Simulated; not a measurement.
## Single-point calculation of Si4C4N (part 2 of 3)

Si4C4N (slab, 9 atoms in the cell); DFT PBEsol, scalar-relativistic, plane waves, PAW, spin-polarised; cutoff 420 eV, 9×9×1 k-mesh, Gaussian smearing of 0.05 eV, collinear spins. The structure derives from an entry of the Crystallography Open Database. It belongs to a series of runs on one base structure; here: N lifted by +1.20 A from its best place.

Geometry of the input (Å; fractional positions):
```
3.0806  0.0000  0.0000
0.0000  3.0806  0.0000
0.0000  0.0000  26.6241
C  0.0000  0.5000  0.3193
Si 0.5000  0.5000  0.3602
C  0.5000  0.0000  0.4011
Si 0.0000  0.0000  0.4420
C  0.0000  0.5000  0.4831
Si 0.5000  0.5000  0.5238
C  0.5000  0.0000  0.5646
Si 0.0000  0.0000  0.6062
N  0.0000  0.5000  0.6808
```

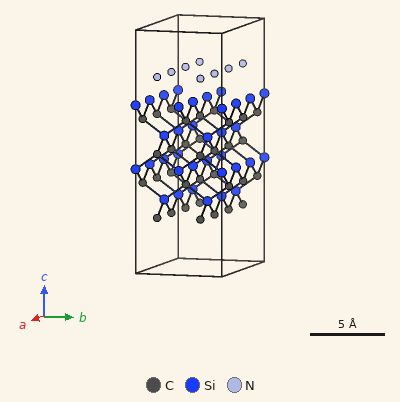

The structure (ball-and-stick view of the 3 × 2 repeat of the cell, with the vacuum cut short, seen slightly off an axis).

What the program printed, continued:
```
SCF iter   1: F=—  HF=-3849.431420 eV  |F-HF|=—  |Δ(HF+E_count)|=         —  Δρ=4.45e-2 (↑4.45e-2 ↓4.22e-2)  dr2=5.71e1  dr2_m=3.59e-1  M=1.912 μB ∫|m|=2.533 μB  β_m=0.30  ethr=3.10e-3  p=-0.000 e·Å  D=-8.37e-9 V/Å  ΔV_dip=0.00 eV  dr2_dipole=1.98e1  V_vac-E_F(+/−)=8.09/8.09 eV  ⟨swp⟩=9.8  Hψ=9611  notcnv=0  defer=16
efield: sawtooth ramp at fractional position 0.9800 (placed from the atoms, in the widest stretch of the axis that holds none; the zero of the levels goes with the place), width 0.0400; the density the first Hamiltonian is built on has a dipole p = -0.000 e·Å; the dipole correction subtracts the counter field D = -8.37e-9 V/Å, which shifts the + side's vacuum level by +0.00 eV against the − side's; the planar-averaged density in the ramp window peaks in size at 9.8e-8 e/Å³
preconditioner: auto → LDOS  [metal: Δε(μ)=0.034 eV  Ē_g=11.424 eV  σ=0.050 eV  W_gap=0.36  n_scr=16 (ndim 8)  ℏωp=14.2 eV  f_vac=0.524  D(μ)=1.09/eV (n_scr^D=6)]
spin=Collinear: LDOS preconditioning applied to the charge; magnetization (m = ρ↑ − ρ↓) channel mixes plain (no charge-response kernel on spin).
SCF iter   2: F=—  HF=-3844.174538 eV  |F-HF|=—  |Δ(HF+E_count)|=    5.26e0  Δρ=2.25e-2 (↑2.25e-2 ↓2.21e-2)  dr2=1.54e1  dr2_m=3.21e-1  M=1.571 μB ∫|m|=2.454 μB  β_m=0.30  ethr=3.10e-3  p=0.070 e·Å  D=4.98e-2 V/Å  ΔV_dip=-1.33 eV  dr2_dipole=4.94e0  V_vac-E_F(+/−)=6.95/8.28 eV  ⟨swp⟩=3.1  Hψ=3239  notcnv=0  defer=263  κ⁻¹=1.0e0(r=1)
preconditioner: auto → none  [insulator: Δε(μ)=0.083 eV  Ē_g=10.932 eV  σ=0.050 eV  W_gap=0.55  n_scr=16 (ndim 8)  ℏωp=14.2 eV  f_vac=0.526  D(μ)=2.95/eV (n_scr^D=12)  ε∞_Penn≈2.7]
SCF iter   3: F=—  HF=-3850.572494 eV  |F-HF|=—  |Δ(HF+E_count)|=    6.40e0  Δρ=4.33e-2 (↑3.20e-2 ↓4.33e-2)  dr2=3.61e2  dr2_m=5.76e-1  M=1.599 μB ∫|m|=1.735 μB  β_m=0.30  ethr=3.10e-3  p=0.269 e·Å  D=1.92e-1 V/Å  ΔV_dip=-5.12 eV  dr2_dipole=1.94e2  V_vac-E_F(+/−)=4.88/10.00 eV  ⟨swp⟩=4.9  Hψ=3811  notcnv=0  defer=209  κ⁻¹=9.1e-3(r=2)
SCF iter   4: F=—  HF=-3843.336354 eV  |F-HF|=—  |Δ(HF+E_count)|=    7.24e0  Δρ=1.75e-2 (↑1.75e-2 ↓9.25e-3)  dr2=7.71e0  dr2_m=1.24e-1  M=1.552 μB ∫|m|=2.132 μB  β_m=0.30  ethr=3.10e-3  p=-0.006 e·Å  D=-4.12e-3 V/Å  ΔV_dip=0.11 eV  dr2_dipole=4.26e0  V_vac-E_F(+/−)=7.57/7.46 eV  ⟨swp⟩=3.8  Hψ=2801  notcnv=0  defer=228  κ⁻¹=1.9e-3(r=3)
SCF iter   5: F=—  HF=-3843.250522 eV  |F-HF|=—  |Δ(HF+E_count)|=   8.58e-2  Δρ=1.35e-2 (↑8.59e-3 ↓1.35e-2)  dr2=3.37e0  dr2_m=1.50e-1  M=1.091 μB ∫|m|=1.829 μB  β_m=0.30  ethr=3.10e-3  p=0.065 e·Å  D=4.67e-2 V/Å  ΔV_dip=-1.24 eV  dr2_dipole=1.55e0  V_vac-E_F(+/−)=6.38/7.62 eV  ⟨swp⟩=2.8  Hψ=2209  notcnv=0  defer=230  κ⁻¹=2.3e-4(r=4)
SCF iter   6: F=—  HF=-3843.182528 eV  |F-HF|=—  |Δ(HF+E_count)|=   6.80e-2  Δρ=7.74e-3 (↑7.74e-3 ↓7.02e-3)  dr2=5.05e-1  dr2_m=5.94e-2  M=1.187 μB ∫|m|=1.897 μB  β_m=1.00  ethr=3.10e-3  p=0.042 e·Å  D=3.03e-2 V/Å  ΔV_dip=-0.81 eV  dr2_dipole=2.24e-1  V_vac-E_F(+/−)=6.82/7.63 eV  ⟨swp⟩=1.9  Hψ=1682  notcnv=0  defer=224  κ⁻¹=3.0e-5(r=5)
SCF iter   7: F=—  HF=-3843.201520 eV  |F-HF|=—  |Δ(HF+E_count)|=   1.90e-2  Δρ=3.64e-3 (↑3.53e-3 ↓3.64e-3)  dr2=5.48e-1  dr2_m=9.63e-3  M=1.297 μB ∫|m|=1.948 μB  β_m=1.00  ethr=1.36e-3  p=-0.001 e·Å  D=-8.12e-4 V/Å  ΔV_dip=0.02 eV  dr2_dipole=3.02e-1  V_vac-E_F(+/−)=7.26/7.24 eV  ⟨swp⟩=2.6  Hψ=2492  notcnv=0  defer=218  κ⁻¹=2.1e-5(r=6)
SCF iter   8: F=—  HF=-3843.195459 eV  |F-HF|=—  |Δ(HF+E_count)|=   6.06e-3  Δρ=1.80e-3 (↑1.80e-3 ↓1.47e-3)  dr2=2.81e-1  dr2_m=5.59e-4  M=1.327 μB ∫|m|=1.954 μB  β_m=0.30  ethr=1.36e-3  p=0.013 e·Å  D=9.43e-3 V/Å  ΔV_dip=-0.25 eV  dr2_dipole=1.71e-1  V_vac-E_F(+/−)=7.07/7.32 eV  ⟨swp⟩=1.5  Hψ=1416  notcnv=0  defer=218  κ⁻¹=2.4e-6(r=7)
SCF iter   9: F=—  HF=-3843.188035 eV  |F-HF|=—  |Δ(HF+E_count)|=   7.42e-3  Δρ=1.07e-3 (↑1.07e-3 ↓6.44e-4)  dr2=3.45e-2  dr2_m=1.24e-3  M=1.312 μB ∫|m|=1.933 μB  β_m=0.30  ethr=7.59e-4  p=0.028 e·Å  D=1.98e-2 V/Å  ΔV_dip=-0.53 eV  dr2_dipole=1.98e-2  V_vac-E_F(+/−)=6.89/7.41 eV  ⟨swp⟩=1.1  Hψ=1491  notcnv=0  defer=219  κ⁻¹=2.2e-7(r=8)
SCF iter  10: F=—  HF=-3843.190677 eV  |F-HF|=—  |Δ(HF+E_count)|=   2.64e-3  Δρ=2.04e-3 (↑6.23e-4 ↓2.04e-3)  dr2=5.97e-2  dr2_m=3.96e-3  M=1.286 μB ∫|m|=1.909 μB  β_m=0.30  ethr=9.33e-5  p=0.033 e·Å  D=2.34e-2 V/Å  ΔV_dip=-0.62 eV  dr2_dipole=3.53e-2  V_vac-E_F(+/−)=6.82/7.44 eV  ⟨swp⟩=1.5  Hψ=1594  notcnv=0  defer=222  κ⁻¹=9.1e-8(r=8)
SCF iter  11: F=—  HF=-3843.192273 eV  |F-HF|=—  |Δ(HF+E_count)|=   1.60e-3  Δρ=1.33e-3 (↑7.90e-4 ↓1.33e-3)  dr2=9.42e-3  dr2_m=2.46e-3  M=1.323 μB ∫|m|=1.935 μB  β_m=0.30  ethr=9.33e-5  p=0.029 e·Å  D=2.07e-2 V/Å  ΔV_dip=-0.55 eV  dr2_dipole=5.44e-3  V_vac-E_F(+/−)=6.88/7.43 eV  ⟨swp⟩=1.1  Hψ=1304  notcnv=0  defer=222  κ⁻¹=4.6e-8(r=8)
SCF iter  12: F=—  HF=-3843.193966 eV  |F-HF|=—  |Δ(HF+E_count)|=   1.69e-3  Δρ=1.14e-3 (↑1.14e-3 ↓8.74e-4)  dr2=7.30e-3  dr2_m=2.27e-3  M=1.372 μB ∫|m|=1.971 μB  β_m=0.30  ethr=2.55e-5  p=0.026 e·Å  D=1.83e-2 V/Å  ΔV_dip=-0.49 eV  dr2_dipole=4.24e-3  V_vac-E_F(+/−)=6.92/7.41 eV  ⟨swp⟩=1.3  Hψ=1368  notcnv=0  defer=222  κ⁻¹=6.2e-7(r=8)
SCF iter  13: F=—  HF=-3843.195675 eV  |F-HF|=—  |Δ(HF+E_count)|=   1.71e-3  Δρ=1.29e-3 (↑1.18e-3 ↓1.29e-3)  dr2=1.17e-3  dr2_m=3.51e-3  M=1.393 μB ∫|m|=1.990 μB  β_m=1.20  ethr=1.97e-5  p=0.026 e·Å  D=1.90e-2 V/Å  ΔV_dip=-0.51 eV  dr2_dipole=7.07e-4  V_vac-E_F(+/−)=6.90/7.41 eV  ⟨swp⟩=1.2  Hψ=1453  notcnv=0  defer=219
Mixer restart at iter 13: flushing history
spin-set hold released at iteration 13 (site moments contracting): the magnetisation degrees of freedom join the quasi-Newton model from the next iteration; the mixer history was flushed
SCF iter  14: F=—  HF=-3843.214882 eV  |F-HF|=—  |Δ(HF+E_count)|=   1.92e-2  Δρ=3.04e-3 (↑3.04e-3 ↓2.12e-3)  dr2=3.65e-1  dr2_m=1.04e-2  M=1.604 μB ∫|m|=2.171 μB  β_m=1.20  ethr=3.16e-6  p=0.013 e·Å  D=9.43e-3 V/Å  ΔV_dip=-0.25 eV  dr2_dipole=2.16e-1  V_vac-E_F(+/−)=7.10/7.35 eV  ⟨swp⟩=3.0  Hψ=2592  notcnv=0  defer=219  κ⁻¹=1.0e0(r=1)
density mixer auto → broyden: no gap read (density of states about μ 0.87 of a free-electron gas's, 16 screened modes)
SCF iter  15: F=—  HF=-3843.207267 eV  |F-HF|=—  |Δ(HF+E_count)|=   7.61e-3  Δρ=2.37e-3 (↑1.97e-3 ↓2.37e-3)  dr2=1.25e-2  dr2_m=1.07e-2  M=1.567 μB ∫|m|=2.141 μB  β_m=1.20  ethr=3.16e-6  p=0.025 e·Å  D=1.79e-2 V/Å  ΔV_dip=-0.48 eV  dr2_dipole=7.72e-3  V_vac-E_F(+/−)=6.92/7.40 eV  ⟨swp⟩=2.1  Hψ=2180  notcnv=0  defer=218  κ⁻¹=1.1e-3(r=2)
SCF iter  16: F=—  HF=-3843.193582 eV  |F-HF|=—  |Δ(HF+E_count)|=   1.37e-2  Δρ=1.44e-3 (↑4.51e-4 ↓1.44e-3)  dr2=4.87e-2  dr2_m=1.86e-3  M=1.276 μB ∫|m|=1.880 μB  β_m=1.20  ethr=3.16e-6  p=0.029 e·Å  D=2.08e-2 V/Å  ΔV_dip=-0.55 eV  dr2_dipole=2.89e-2  V_vac-E_F(+/−)=6.89/7.44 eV  ⟨swp⟩=3.0  Hψ=2756  notcnv=0  defer=218  κ⁻¹=3.3e-4(r=2)
SCF iter  17: F=—  HF=-3843.200792 eV  |F-HF|=—  |Δ(HF+E_count)|=   7.21e-3  Δρ=1.95e-3 (↑1.41e-3 ↓1.95e-3)  dr2=3.25e-2  dr2_m=6.09e-3  M=1.454 μB ∫|m|=2.036 μB  β_m=1.20  ethr=3.16e-6  p=0.027 e·Å  D=1.91e-2 V/Å  ΔV_dip=-0.51 eV  dr2_dipole=1.85e-2  V_vac-E_F(+/−)=6.90/7.41 eV  ⟨swp⟩=2.8  Hψ=2236  notcnv=0  defer=215  κ⁻¹=8.6e-5(r=3)
SCF iter  18: F=—  HF=-3843.214655 eV  |F-HF|=—  |Δ(HF+E_count)|=   1.39e-2  Δρ=3.12e-3 (↑2.46e-3 ↓3.12e-3)  dr2=2.03e-2  dr2_m=1.77e-2  M=1.672 μB ∫|m|=2.236 μB  β_m=1.20  ethr=3.16e-6  p=0.025 e·Å  D=1.76e-2 V/Å  ΔV_dip=-0.47 eV  dr2_dipole=1.21e-2  V_vac-E_F(+/−)=6.92/7.39 eV  ⟨swp⟩=2.8  Hψ=2378  notcnv=0  defer=215  κ⁻¹=3.1e-5(r=3)
SCF iter  19: F=—  HF=-3843.289407 eV  |F-HF|=—  |Δ(HF+E_count)|=   7.48e-2  Δρ=4.96e-3 (↑2.40e-3 ↓4.96e-3)  dr2=6.06e-1  dr2_m=2.18e-2  M=2.041 μB ∫|m|=2.587 μB  β_m=1.20  ethr=3.16e-6  p=0.026 e·Å  D=1.85e-2 V/Å  ΔV_dip=-0.49 eV  dr2_dipole=3.64e-1  V_vac-E_F(+/−)=6.75/7.25 eV  ⟨swp⟩=4.1  Hψ=3437  notcnv=0  defer=216
Mixer restart at iter 19: flushing history
SCF iter  20: F=—  HF=-3849.320645 eV  |F-HF|=—  |Δ(HF+E_count)|=    6.03e0  Δρ=5.07e-2 (↑5.07e-2 ↓3.52e-2)  dr2=2.40e2  dr2_m=8.49e-1  M=0.510 μB ∫|m|=1.022 μB  β_m=1.20  ethr=3.16e-6  p=-0.277 e·Å  D=-1.98e-1 V/Å  ΔV_dip=5.27 eV  dr2_dipole=1.40e2  V_vac-E_F(+/−)=9.20/3.93 eV  ⟨swp⟩=6.4  Hψ=6462  notcnv=0  defer=237  κ⁻¹=1.0e0(r=1)
SCF iter  21: F=—  HF=-3843.302673 eV  |F-HF|=—  |Δ(HF+E_count)|=    6.02e0  Δρ=2.48e-3 (↑2.48e-3 ↓2.23e-3)  dr2=3.16e-1  dr2_m=1.88e-3  M=1.988 μB ∫|m|=2.555 μB  β_m=1.20  ethr=3.16e-6  p=0.002 e·Å  D=1.53e-3 V/Å  ΔV_dip=-0.04 eV  dr2_dipole=1.35e-1  V_vac-E_F(+/−)=6.84/6.88 eV  ⟨swp⟩=5.2  Hψ=5612  notcnv=0  defer=254  κ⁻¹=1.2e-4(r=2)
SCF iter  22: F=—  HF=-3843.293184 eV  |F-HF|=—  |Δ(HF+E_count)|=   9.49e-3  Δρ=1.68e-3 (↑1.68e-3 ↓1.55e-3)  dr2=1.39e-1  dr2_m=1.45e-3  M=1.998 μB ∫|m|=2.565 μB  β_m=1.20  ethr=3.16e-6  p=-0.003 e·Å  D=-2.38e-3 V/Å  ΔV_dip=0.06 eV  dr2_dipole=7.60e-2  V_vac-E_F(+/−)=6.94/6.88 eV  ⟨swp⟩=3.2  Hψ=3263  notcnv=0  defer=235  κ⁻¹=1.3e-5(r=3)
SCF iter  23: F=—  HF=-3843.289357 eV  |F-HF|=—  |Δ(HF+E_count)|=   3.83e-3  Δρ=1.05e-3 (↑1.05e-3 ↓7.01e-4)  dr2=5.47e-3  dr2_m=1.20e-3  M=1.988 μB ∫|m|=2.553 μB  β_m=1.20  ethr=3.16e-6  p=-0.017 e·Å  D=-1.19e-2 V/Å  ΔV_dip=0.32 eV  dr2_dipole=1.88e-3  V_vac-E_F(+/−)=7.03/6.71 eV  ⟨swp⟩=3.0  Hψ=2698  notcnv=0  defer=231  κ⁻¹=6.4e-6(r=4)
SCF iter  24: F=—  HF=-3843.292367 eV  |F-HF|=—  |Δ(HF+E_count)|=   3.01e-3  Δρ=8.31e-4 (↑3.45e-4 ↓8.31e-4)  dr2=2.79e-2  dr2_m=5.61e-4  M=1.988 μB ∫|m|=2.557 μB  β_m=1.20  ethr=3.16e-6  p=-0.016 e·Å  D=-1.14e-2 V/Å  ΔV_dip=0.30 eV  dr2_dipole=1.58e-2  V_vac-E_F(+/−)=7.00/6.69 eV  ⟨swp⟩=2.1  Hψ=2122  notcnv=0  defer=231  κ⁻¹=3.5e-6(r=5)
SCF iter  25: F=—  HF=-3843.292060 eV  |F-HF|=—  |Δ(HF+E_count)|=   3.08e-4  Δρ=3.88e-4 (↑3.88e-4 ↓2.47e-4)  dr2=1.08e-2  dr2_m=4.81e-5  M=1.988 μB ∫|m|=2.566 μB  β_m=1.20  ethr=3.16e-6  p=-0.012 e·Å  D=-8.47e-3 V/Å  ΔV_dip=0.23 eV  dr2_dipole=6.24e-3  V_vac-E_F(+/−)=6.95/6.72 eV  ⟨swp⟩=2.0  Hψ=1971  notcnv=0  defer=231  κ⁻¹=7.2e-7(r=6)
SCF iter  26: F=—  HF=-3843.292179 eV  |F-HF|=—  |Δ(HF+E_count)|=   1.20e-4  Δρ=4.00e-4 (↑3.04e-4 ↓4.00e-4)  dr2=3.96e-4  dr2_m=2.58e-4  M=1.988 μB ∫|m|=2.571 μB  β_m=1.20  ethr=3.16e-6  p=-0.010 e·Å  D=-7.04e-3 V/Å  ΔV_dip=0.19 eV  dr2_dipole=2.08e-4  V_vac-E_F(+/−)=6.93/6.74 eV  ⟨swp⟩=1.5  Hψ=1419  notcnv=0  defer=229  κ⁻¹=1.5e-7(r=7)
SCF iter  27: F=—  HF=-3843.292462 eV  |F-HF|=—  |Δ(HF+E_count)|=   2.82e-4  Δρ=1.26e-4 (↑1.07e-4 ↓1.26e-4)  dr2=3.11e-5  dr2_m=1.88e-5  M=1.988 μB ∫|m|=2.567 μB  β_m=1.20  ethr=1.07e-6  p=-0.012 e·Å  D=-8.46e-3 V/Å  ΔV_dip=0.23 eV  dr2_dipole=1.09e-6  V_vac-E_F(+/−)=6.95/6.72 eV  ⟨swp⟩=2.0  Hψ=2033  notcnv=0  defer=230  κ⁻¹=3.4e-8(r=8)
SCF iter  28: F=—  HF=-3843.292610 eV  |F-HF|=—  |Δ(HF+E_count)|=   1.48e-4  Δρ=3.79e-5 (↑3.79e-5 ↓3.78e-5)  dr2=2.45e-5  dr2_m=3.61e-7  M=1.988 μB ∫|m|=2.564 μB  β_m=1.20  ethr=8.40e-8  p=-0.012 e·Å  D=-8.72e-3 V/Å  ΔV_dip=0.23 eV  dr2_dipole=1.12e-5  V_vac-E_F(+/−)=6.95/6.72 eV  ⟨swp⟩=2.4  Hψ=2290  notcnv=0  defer=232  κ⁻¹=7.6e-9(r=8)
SCF iter  29: F=—  HF=-3843.292639 eV  |F-HF|=—  |Δ(HF+E_count)|=   2.90e-5  Δρ=1.56e-5 (↑1.51e-5 ↓1.56e-5)  dr2=5.32e-6  dr2_m=1.33e-7  M=1.988 μB ∫|m|=2.563 μB  β_m=1.20  ethr=6.63e-8  p=-0.012 e·Å  D=-8.77e-3 V/Å  ΔV_dip=0.23 eV  dr2_dipole=2.75e-6  V_vac-E_F(+/−)=6.95/6.72 eV  ⟨swp⟩=2.2  Hψ=1516  notcnv=0  defer=232  κ⁻¹=2.8e-6(r=8)
SCF iter  30: F=—  HF=-3843.292644 eV  |F-HF|=—  |Δ(HF+E_count)|=   5.87e-6  Δρ=9.06e-6 (↑5.02e-6 ↓9.06e-6)  dr2=2.38e-6  dr2_m=5.96e-8  M=1.988 μB ∫|m|=2.563 μB  β_m=1.20  ethr=1.44e-8  p=-0.012 e·Å  D=-8.71e-3 V/Å  ΔV_dip=0.23 eV  dr2_dipole=1.46e-6  V_vac-E_F(+/−)=6.95/6.72 eV  ⟨swp⟩=2.3  Hψ=1774  notcnv=0  defer=232  κ⁻¹=7.2e-7(r=8)
SCF iter  31: F=—  HF=-3843.292645 eV  |F-HF|=—  |Δ(HF+E_count)|=   9.08e-7  Δρ=3.70e-6 (↑1.78e-6 ↓3.70e-6)  dr2=2.83e-7  dr2_m=5.68e-9  M=1.988 μB ∫|m|=2.563 μB  β_m=1.20  ethr=6.42e-9  p=-0.012 e·Å  D=-8.76e-3 V/Å  ΔV_dip=0.23 eV  dr2_dipole=1.53e-7  V_vac-E_F(+/−)=6.95/6.72 eV  ⟨swp⟩=1.1  Hψ=1229  notcnv=0  defer=232  κ⁻¹=2.4e-7(r=8)
iter 32 met the thresholds in force, and the SCF goes on: an eigenvalue changes by 2.38 meV, over its tolerance of 0.50 meV (output.eigenvalues, Limitations)
SCF iter  32: F=-3843.292646 eV  HF=-3843.292646 eV  |F-HF|=2.39e-8  |Δ(HF+E_count)|=   1.75e-7  Δρ=1.36e-6 (↑8.51e-7 ↓1.36e-6)  dr2=4.22e-8  dr2_m=6.11e-10  M=1.988 μB ∫|m|=2.563 μB  β_m=1.20  ethr=2.70e-10  p=-0.012 e·Å  D=-8.76e-3 V/Å  ΔV_dip=0.23 eV  dr2_dipole=2.33e-8  V_vac-E_F(+/−)=6.95/6.72 eV  ⟨swp⟩=21.1  Hψ=15059  notcnv=0  κ⁻¹=1.4e-7(r=8)
iter 33 met the thresholds in force, and the SCF goes on: an eigenvalue changes by 0.70 meV, over its tolerance of 0.50 meV (output.eigenvalues, Limitations)
SCF iter  33: F=-3843.292646 eV  HF=-3843.292646 eV  |F-HF|=2.20e-9  |Δ(HF+E_count)|=   3.08e-8  Δρ=4.61e-7 (↑4.04e-7 ↓4.61e-7)  dr2=4.18e-9  dr2_m=1.48e-10  M=1.988 μB ∫|m|=2.563 μB  β_m=1.00  ethr=1.14e-10  p=-0.012 e·Å  D=-8.76e-3 V/Å  ΔV_dip=0.23 eV  dr2_dipole=2.04e-9  V_vac-E_F(+/−)=6.95/6.72 eV  ⟨swp⟩=8.2  Hψ=8681  notcnv=0
Mixer restart at iter 33: flushing history
SCF iter  34: F=-3843.292614 eV  HF=-3843.292646 eV  |F-HF|=3.22e-5  |Δ(HF+E_count)|=   4.18e-7  Δρ=2.00e-5 (↑2.37e-6 ↓2.00e-5)  dr2=2.06e-5  dr2_m=2.03e-7  M=1.988 μB ∫|m|=2.563 μB  β_m=1.00  ethr=1.13e-11  p=-0.012 e·Å  D=-8.81e-3 V/Å  ΔV_dip=0.23 eV  dr2_dipole=1.23e-5  V_vac-E_F(+/−)=6.95/6.72 eV  ⟨swp⟩=3.4  Hψ=2664  notcnv=0  κ⁻¹=1.0e0(r=1)
SCF iter  35: F=-3843.292646 eV  HF=-3843.292646 eV  |F-HF|=1.76e-8  |Δ(HF+E_count)|=   4.08e-7  Δρ=8.49e-7 (↑3.93e-7 ↓8.49e-7)  dr2=1.73e-8  dr2_m=1.48e-10  M=1.988 μB ∫|m|=2.563 μB  ethr=1.13e-11  p=-0.012 e·Å  D=-8.76e-3 V/Å  ΔV_dip=0.23 eV  dr2_dipole=1.20e-9  V_vac-E_F(+/−)=6.95/6.72 eV  ⟨swp⟩=7.2  Hψ=9386  notcnv=0
SCF 1 converged in 35 iterations: F = -3843.292646 eV  dr2 = 1.73e-8
  greatest PAW one-centre occupation: 0.857 electrons in one spin orbital (limit 2), on the N atom at site 8 (counted from 0), in its partial waves of l = 0
at 3 of the mixer's solves, the last at iteration 18, it left a direction of its history that read negative out of its fit and stepped the other way along it
```

Time and hardware: the PBEsol single point behind this (9 atoms in its input) needed 62 s of wall time on 2 threads of Intel Xeon Platinum 8259CL (Skylake/Cascade Lake), with a peak memory of 0.7 GiB. Command: `dft run input.yaml --threads 2 --pin off --max-ram 5120MiB --backend cpu --events-out ev --progress --plain --runs-dir out`. The host was shared with other jobs. The program was a development build.
